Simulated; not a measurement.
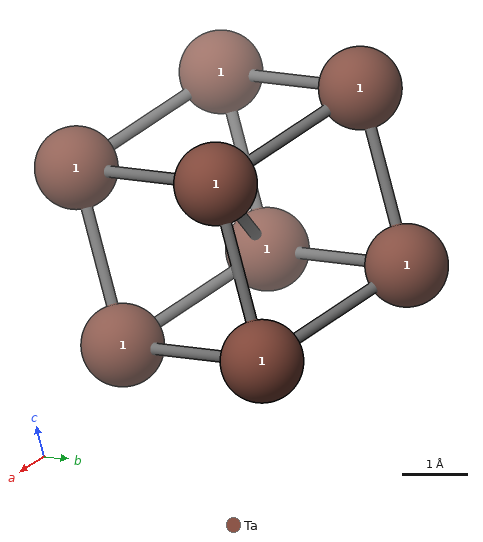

*The structure as given in the input (ball-and-stick view of the cell of the calculation, seen at an oblique angle; atoms are numbered from 1 in the order of the input).*

# Geometry relaxation of Ta

- system: Ta (Im-3m, 1 atom in the cell)
- method: DFT, PBE, plane waves, PAW, no spin polarisation

The structure derives from an entry of the Crystallography Open Database. Figures and captions count atoms from 1; the log counts them from 0 in places.

Log
```
Engine: dft, x86_64-unknown-linux-gnu
Pseudopotentials: kind: paw
Pseudopotential: Ta, paw, valence charge 13, recommended cutoff 420 eV (normal), Ta.paw
Functional definition: PBE
  parameter kappa = 0.804
  parameter beta = 0.06672455060314922
  exchange = pbe_x(kappa = kappa, mu = beta*pi^2/3)
  correlation = pbe_c(beta = beta)
Crystal: 1 atoms, lattice volume = 18.099 Å³
Basis set: ecut = 420 eV, 369 PW (Γ), exchange–correlation on 40×40×40 points (8 copies of the dense FFT grid, shifted against one another)
Bands: 11, of which v1, the nominal top of the filled ones, is band 7 counted from 1 (6 counted from 0)
Symmetry: 48 space group operations
Space group: Im-3m (ITA 229), of the structure as read, at distance tolerance 2.6e-5 Å
k-points: 29 of 512
Non-local potential: Ta, projectors of the file, l = 0: 3, l = 1: 2, l = 2: 2, l = 3: 1
PAW form: soft (Blöchl's): semilocal exchange-correlation on the pseudo side does not see the compensation charge
PAW one-centre angular grid: Ta, 590 points (default); XC on 64 Gauss nodes
Initial density: superposition of atomic densities (neutral atoms: chi_scale 0, normalization atom), corrected by the library's trained network
Initial wavefunctions: pseudopotential atomic-orbital guess
Functional: x = pbe(κ = 0.804, μ = 0.2195149727645171), c = pbe(β = 0.06672455060314922)
SCF iter   1: F=—  HF=-9932.312343 eV  |F-HF|=—  |Δ(HF+E_count)|=         —  Δρ=2.69e-3  dr2=5.71e-4  ethr=1.77e-3  ⟨swp⟩=5.1  Hψ=1757  notcnv=0
preconditioner: auto → none  [metal: Δε(μ)=0.142 eV  Ē_g=8.285 eV  σ=0.150 eV  W_gap=0.22  n_scr=0 (ndim 8)  ℏωp=19.5 eV  f_vac=0.000  D(μ)=1.11/eV (n_scr^D=12)]
SCF iter   2: F=—  HF=-9932.312047 eV  |F-HF|=—  |Δ(HF+E_count)|=   2.97e-4  Δρ=1.05e-3  dr2=5.09e-5  ethr=4.40e-6  ⟨swp⟩=2.4  Hψ=699  notcnv=0
SCF iter   3: F=—  HF=-9932.312098 eV  |F-HF|=—  |Δ(HF+E_count)|=   5.10e-5  Δρ=2.75e-4  dr2=2.81e-6  ethr=3.91e-7  ⟨swp⟩=2.0  Hψ=371  notcnv=0
SCF iter   4: F=—  HF=-9932.312102 eV  |F-HF|=—  |Δ(HF+E_count)|=   4.51e-6  Δρ=4.18e-5  dr2=1.24e-7  ethr=2.16e-8  ⟨swp⟩=2.3  Hψ=487  notcnv=0
iter 5 did not close the SCF: its close was put off for the readings that it lacked (scf_convergence_deferred on its scf_iter line)
SCF iter   5: F=-9932.312102 eV  HF=-9932.312102 eV  |F-HF|=4.68e-9  |Δ(HF+E_count)|=   5.06e-8  Δρ=1.32e-5  dr2=1.08e-8  ethr=9.54e-10  ⟨swp⟩=2.3  Hψ=519  notcnv=0
SCF iter   6: F=-9932.312102 eV  HF=-9932.312102 eV  |F-HF|=1.46e-11  |Δ(HF+E_count)|=   3.53e-9  Δρ=4.68e-7  dr2=2.05e-11  ethr=8.33e-11  ⟨swp⟩=4.9  Hψ=1552  notcnv=0
SCF 1 converged in 6 iterations: F = -9932.312102 eV  dr2 = 2.05e-11
  greatest PAW one-centre occupation: 1.000 electrons in one spin orbital (limit 2), on the Ta atom at site 0 (counted from 0), in its partial waves of l = 0
relax step   1: F+E_penalty+E_count = -9932.31210215 eV  Δ(F+E_penalty+E_count) = +0.000e0 eV  max|allowed force component| = 0.000e0 eV/Å  Δτ_max = 0.0000 Å  P = +1.215 GPa  Ω = 18.099 Å³  (6 SCF iters, dr2 threshold 1.00e-7 eV, accepted)
Crystal: 1 atoms, lattice volume = 18.537 Å³
Initial density: handed on by an earlier stage of this run
Initial wavefunctions: those handed on with the density
iter 1 solved again at ethr=5.69e-7 eV; its pass at ethr=3.10e-3 eV (dr2=7.39e-5 eV) is discarded
SCF iter   1: F=—  HF=-9932.309002 eV  |F-HF|=—  |Δ(HF+E_count)|=         —  Δρ=6.61e-4  dr2=5.66e-5  ethr=5.69e-7  ⟨swp⟩=2.5  Hψ=2273  notcnv=0
preconditioner: auto → none  [metal: Δε(μ)=0.145 eV  Ē_g=8.095 eV  σ=0.150 eV  W_gap=0.23  n_scr=0 (ndim 8)  ℏωp=19.3 eV  f_vac=0.000  D(μ)=1.21/eV (n_scr^D=12)]
SCF iter   2: F=—  HF=-9932.309014 eV  |F-HF|=—  |Δ(HF+E_count)|=   1.22e-5  Δρ=2.47e-4  dr2=3.47e-6  ethr=4.35e-7  ⟨swp⟩=2.4  Hψ=448  notcnv=0
SCF iter   3: F=—  HF=-9932.309023 eV  |F-HF|=—  |Δ(HF+E_count)|=   9.08e-6  Δρ=6.06e-5  dr2=1.64e-7  ethr=2.67e-8  ⟨swp⟩=2.0  Hψ=388  notcnv=0
SCF iter   4: F=-9932.309024 eV  HF=-9932.309024 eV  |F-HF|=7.51e-10  |Δ(HF+E_count)|=   7.09e-7  Δρ=3.02e-6  dr2=1.51e-9  ethr=7.69e-10  ⟨swp⟩=9.1  Hψ=2090  notcnv=0
SCF 2 converged in 4 iterations: F = -9932.309024 eV  dr2 = 1.51e-9
  greatest PAW one-centre occupation: 0.999 electrons in one spin orbital (limit 2), on the Ta atom at site 0 (counted from 0), in its partial waves of l = 0
relax step   2: F+E_penalty+E_count = -9932.30902391 eV  Δ(F+E_penalty+E_count) = +3.078e-3 eV  max|allowed force component| = 0.000e0 eV/Å  Δτ_max = 0.0000 Å  P = -3.265 GPa  Ω = 18.537 Å³  energy of the carried Pulay correction = -1.497e-4 eV  (4 SCF iters, dr2 threshold 1.00e-7 eV, rejected (line search))
Crystal: 1 atoms, lattice volume = 18.216 Å³
iter 1 solved again at ethr=5.22e-7 eV; its pass at ethr=3.10e-3 eV (dr2=6.79e-5 eV) is discarded
SCF iter   1: F=—  HF=-9932.312474 eV  |F-HF|=—  |Δ(HF+E_count)|=         —  Δρ=4.82e-4  dr2=2.89e-5  ethr=5.22e-7  ⟨swp⟩=2.8  Hψ=2224  notcnv=0
preconditioner: auto → none  [metal: Δε(μ)=0.147 eV  Ē_g=8.236 eV  σ=0.150 eV  W_gap=0.23  n_scr=0 (ndim 8)  ℏωp=19.5 eV  f_vac=0.000  D(μ)=1.14/eV (n_scr^D=12)]
SCF iter   2: F=—  HF=-9932.312482 eV  |F-HF|=—  |Δ(HF+E_count)|=   8.08e-6  Δρ=1.83e-4  dr2=1.98e-6  ethr=2.22e-7  ⟨swp⟩=2.4  Hψ=439  notcnv=0
SCF iter   3: F=—  HF=-9932.312489 eV  |F-HF|=—  |Δ(HF+E_count)|=   6.51e-6  Δρ=4.08e-5  dr2=6.95e-8  ethr=1.52e-8  ⟨swp⟩=2.0  Hψ=385  notcnv=0
SCF iter   4: F=—  HF=-9932.312490 eV  |F-HF|=—  |Δ(HF+E_count)|=   1.39e-6  Δρ=1.84e-6  dr2=5.05e-10  ethr=5.35e-10  ⟨swp⟩=2.6  Hψ=473  notcnv=0
SCF iter   5: F=—  HF=-9932.312490 eV  |F-HF|=—  |Δ(HF+E_count)|=  1.49e-10  Δρ=2.27e-7  dr2=4.24e-12  ethr=3.89e-12  ⟨swp⟩=2.3  Hψ=489  notcnv=0
SCF iter   6: F=-9932.312490 eV  HF=-9932.312490 eV  |F-HF|=5.46e-12  |Δ(HF+E_count)|=    0.00e0  Δρ=1.09e-8  dr2=1.25e-14  ethr=1.00e-12  ⟨swp⟩=4.9  Hψ=1071  notcnv=0
SCF 3 converged in 6 iterations: F = -9932.312490 eV  dr2 = 1.25e-14
relax step   3: F+E_penalty+E_count = -9932.31249000 eV  Δ(F+E_penalty+E_count) = -3.878e-4 eV  max|allowed force component| = 0.000e0 eV/Å  Δτ_max = 0.0000 Å  P = -0.034 GPa  Ω = 18.216 Å³  energy of the carried Pulay correction = -4.025e-5 eV  (6 SCF iters, accepted)
Crystal: 1 atoms, lattice volume = 18.213 Å³
iter 1 solved again at ethr=5.12e-11 eV; its pass at ethr=3.10e-3 eV (dr2=6.66e-9 eV) is discarded
SCF iter   1: F=—  HF=-9932.312488 eV  |F-HF|=—  |Δ(HF+E_count)|=         —  Δρ=4.72e-6  dr2=2.73e-9  ethr=5.12e-11  ⟨swp⟩=2.8  Hψ=2177  notcnv=0
preconditioner: auto → none  [metal: Δε(μ)=0.147 eV  Ē_g=8.239 eV  σ=0.150 eV  W_gap=0.23  n_scr=0 (ndim 8)  ℏωp=19.5 eV  f_vac=0.000  D(μ)=1.14/eV (n_scr^D=12)]
SCF iter   2: F=-9932.312491 eV  HF=-9932.312491 eV  |F-HF|=5.02e-10  |Δ(HF+E_count)|=   3.00e-6  Δρ=1.83e-6  dr2=1.96e-10  ethr=2.10e-11  ⟨swp⟩=6.4  Hψ=1337  notcnv=0
SCF 4 converged in 2 iterations: F = -9932.312491 eV  dr2 = 1.96e-10
relax step   4: F+E_penalty+E_count = -9932.31249142 eV  Δ(F+E_penalty+E_count) = -1.425e-6 eV  max|allowed force component| = 0.000e0 eV/Å  Δτ_max = 0.0000 Å  P = -0.000 GPa  Ω = 18.213 Å³  energy of the carried Pulay correction = -3.917e-5 eV  (2 SCF iters, dr2 threshold 2.84e-9 eV, accepted)
Initial wavefunctions: pseudopotential atomic-orbital guess (no wavefunctions were taken with the density)
iter 1 solved again at ethr=6.11e-8 eV; its pass at ethr=3.10e-3 eV (dr2=7.94e-6 eV) is discarded
SCF iter   1: F=—  HF=-9932.312525 eV  |F-HF|=—  |Δ(HF+E_count)|=         —  Δρ=1.28e-5  dr2=3.43e-9  ethr=6.11e-8  ⟨swp⟩=3.0  Hψ=2677  notcnv=0
SCF iter   2: F=—  HF=-9932.312529 eV  |F-HF|=—  |Δ(HF+E_count)|=   4.88e-6  Δρ=6.20e-6  dr2=7.56e-10  ethr=2.64e-11  ⟨swp⟩=2.3  Hψ=475  notcnv=0
SCF iter   3: F=—  HF=-9932.312529 eV  |F-HF|=—  |Δ(HF+E_count)|=   1.09e-9  Δρ=3.47e-7  dr2=6.27e-12  ethr=5.82e-12  ⟨swp⟩=2.7  Hψ=540  notcnv=0
SCF iter   4: F=—  HF=-9932.312529 eV  |F-HF|=—  |Δ(HF+E_count)|=  9.09e-12  Δρ=6.35e-8  dr2=4.92e-13  ethr=1.00e-12  ⟨swp⟩=5.7  Hψ=1303  notcnv=0
SCF iter   5: F=-9932.312529 eV  HF=-9932.312529 eV  |F-HF|=1.82e-12  |Δ(HF+E_count)|=  1.82e-12  Δρ=6.09e-9  dr2=4.08e-15  ethr=1.00e-12  ⟨swp⟩=4.1  Hψ=932  notcnv=0
SCF 5 converged in 5 iterations: F = -9932.312529 eV  dr2 = 4.08e-15
relax step   5: F+E_penalty+E_count = -9932.31252943 eV  Δ(F+E_penalty+E_count) = -3.801e-5 eV  max|allowed force component| = 0.000e0 eV/Å  Δτ_max = 0.0000 Å  P = +0.003 GPa  Ω = 18.213 Å³  stress off target by 2.66e-3 GPa  SCF on the basis re-selected at this cell (its energy is not comparable with the rows above)  (5 SCF iters)
```

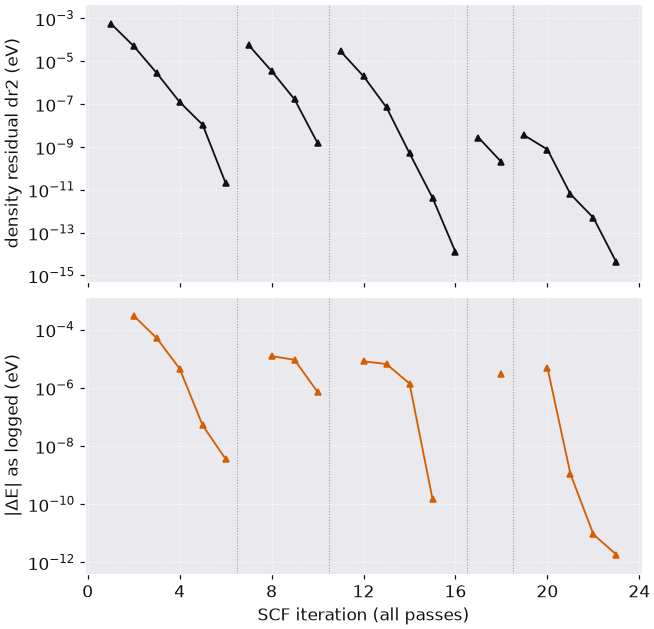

*Convergence of the self-consistent field: density residual dr2 and size of the energy change against the SCF iteration. The dotted lines part the SCF passes of the relaxation: geometry steps, rejected trials and re-solves on a re-selected basis.*

The 5 passes take 2 to 6 iterations each, 23 in all.

```
basis re-selected at this cell: Δ(F+E_penalty+E_count) = -3.801e-5 eV, ΔP = +0.003 GPa vs the last step (what re-selecting the basis moved, of the pressure what is left beyond the Pulay correction that the steps carried, after the strain that the cell walked since its last selection, with what the two solves' SCF thresholds leave and, on support functions, any second-order correction that the steps lacked; it is no measure of the basis error at this ecutwfc). This SCF's stress stands 2.66e-3 GPa from its target on what of the cell is left free (relax.cell.stress_tol is 1.00e-2 GPa) and its largest allowed force component is 0.00e0 eV/Å (relax.f_tol is 1.00e-3 eV/Å): within both
SCF converged after 5 iterations
Free energy (F): -9932.312529 eV
Harris-Foulkes:  -9932.312529 eV  (|F-HF|=1.82e-12)
Internal energy: -9932.226844 eV  (E = F + TS)
E sigma→0 (E₀):  -9932.269687 eV
Entropy (-TS):   -0.085685 eV (-85.685 meV/atom)
Fermi energy:    18.463157 eV
--- Per-component energies (eV) ---
  E_band       = -106.217410
  E_kinetic    = 365.828148
  E_local      = -554.208176  (includes V_loc(G=0)·N_el)
  E_nonlocal   = 14.891309
  E_hartree    = 192.118732
  E_xc         = -218.385894
  E_vxc        = -203.956222  (∫ρ·V_xc dr)
  E_paw        = -8396.651641  (= ΣΔE_a)
  E_vpaw       = -113.010066  (= ΣTr[D̂ρ^β])
  E_aug_tail   = 0.000130  (compensation charges beyond the density's cutoff)
  E_ewald      = -1335.819453
  E_smearing   = -0.085685  (= −TS)
  E_closure    = 0.000000  (closes the sum)
  Σ components = -9932.312529   (vs F -9932.312529, Δ=0.00e0)
--- Forces (eV/Å), atoms counted from 1 ---
  atom   1  Ta     0.00000000     0.00000000    -0.00000000
  max |Σ_I F_I| component: 6.16e-33 eV/Å
--- Stress (GPa, compression-positive) ---
        0.002662       0.000000      -0.000000
       -0.000000       0.002662      -0.000000
       -0.000000       0.000000       0.002662
  P = ⅓ Tr σ = 0.0027 GPa (0.027 kbar)
--- Band table (eV; the first three rows and the last of 29) ---
  k-point 0: bands = ["-48.6683", "-14.6342", "-14.6342", "-14.6342", "10.5503", "19.1546", "19.1546", "19.1546", "22.3884", "22.3884", "32.9812"]
  k-point 1: bands = ["-48.6522", "-14.8128", "-14.6898", "-14.6351", "11.2146", "18.7396", "18.9768", "19.8237", "21.8607", "22.4015", "33.5032"]
  k-point 2: bands = ["-48.6132", "-15.2257", "-14.8214", "-14.6375", "12.8133", "17.8856", "18.3353", "21.7184", "21.8088", "22.5720", "33.2167"]
  k-point 28: bands = ["-48.4754", "-15.4276", "-15.4276", "-15.4276", "14.6720", "14.6720", "25.1761", "25.1761", "25.1761", "26.9191", "26.9191"]
--- Relaxed structure (4 steps of the walk, 3 accepted, 1 SCFs on fresh bases) ---
  F+E_penalty+E_count = -9932.31252943 eV   max|allowed force component| = 0.000e0 eV/Å   (the final SCF, on the basis selected at the relaxed cell)
  cell:  # Å, volume = 18.2130 Å³
    - [-1.6574508748615544, 1.6574508748615544, 1.6574508748615544]
    - [1.6574508748615544, -1.6574508748615544, 1.6574508748615544]
    - [1.6574508748615544, 1.6574508748615544, -1.6574508748615544]
  atoms:
    - { symbol: Ta, position: [0.0, 0.0, 0.0] }
```

Trajectory as extended XYZ (Å, eV, eV/Å), 5 frames, from step=1 to step=5
```
1
Lattice="-1.6540 1.6540 1.6540 1.6540 -1.6540 1.6540 1.6540 1.6540 -1.6540" Properties=species:S:1:pos:R:3:forces:R:3 step=1 energy=-9932.31210 pressure_GPa=1.22
Ta    0.0000    0.0000    0.0000    0.0000   0.0000   0.0000
1
Lattice="-1.6672 1.6672 1.6672 1.6672 -1.6672 1.6672 1.6672 1.6672 -1.6672" Properties=species:S:1:pos:R:3:forces:R:3 step=2 energy=-9932.30902 pressure_GPa=-3.27 accepted=F
Ta    0.0000    0.0000    0.0000    0.0000   0.0000   0.0000
1
Lattice="-1.6575 1.6575 1.6575 1.6575 -1.6575 1.6575 1.6575 1.6575 -1.6575" Properties=species:S:1:pos:R:3:forces:R:3 step=3 energy=-9932.31249 pressure_GPa=-0.03
Ta    0.0000    0.0000    0.0000    0.0000   0.0000   0.0000
1
Lattice="-1.6575 1.6575 1.6575 1.6575 -1.6575 1.6575 1.6575 1.6575 -1.6575" Properties=species:S:1:pos:R:3:forces:R:3 step=4 energy=-9932.31249 pressure_GPa=-0.00
Ta    0.0000    0.0000    0.0000    0.0000   0.0000   0.0000
1
Lattice="-1.6575 1.6575 1.6575 1.6575 -1.6575 1.6575 1.6575 1.6575 -1.6575" Properties=species:S:1:pos:R:3:forces:R:3 step=5 energy=-9932.31253 pressure_GPa=0.00
Ta    0.0000    0.0000    0.0000    0.0000   0.0000   0.0000
```

The run was set up as follows.

The input
```yaml
crystal:
  lattice:
    - [-1.6539976824, 1.6539976824, 1.6539976824]
    - [1.6539976824, -1.6539976824, 1.6539976824]
    - [1.6539976824, 1.6539976824, -1.6539976824]
  atoms:
    - { symbol: Ta, position: [0.0, 0.0, 0.0] }
basis:
  ecutwfc: 420
kpoints:
  mp_grid: { grid: [8, 8, 8] }
hamiltonian:
  xc: pbe
scf:
  occupations: { method: fermi_dirac, width: 0.15 }
output:
  forces: true
  stress: true
  eigenvalues: true
  write_density: true
  write_potential: true
  elf: true
  volumetric_format: npy
relax:
  adjacent_minimum: "off"
  f_tol: 0.001
  max_steps: 60
  cell: { stress_tol: 0.01 }
```

Run as:
```bash
dft run input.yaml --threads 1 --pin off --max-ram 2560MiB --backend cpu --events-out ev --progress --plain --runs-dir out
```

Key numbers

- outcome: converged
- space group (tolerance 0.01 Å): Im-3m (229)
- electrons treated: 13
- free energy: −9932.3125 eV
- Fermi energy: 18.463 eV
- gap on the k-point mesh: none (metallic)
- pressure: 0.00 GPa
- final volume: 18.21 Å³
- largest force (length of the vector) at the end: under 0.001 eV/Å
- final cell: a = 2.871 Å, b = 2.871 Å, c = 2.871 Å, α = 109.47°, β = 109.47°, γ = 109.47°
- hardware: 1 thread of AMD EPYC (Zen 3), 189 GiB of memory available, shared host
- wall time: 5.8 s
- peak memory: 0.3 GiB

Notes

Settings noted for this run: cell and atoms relaxed tightly for response. These settings are looser than, or depart from, a standard set-up, so the numbers are not reference values for this system. Results are sensitive to the k-point mesh. Spin–orbit coupling is left out, which matters for Ta.
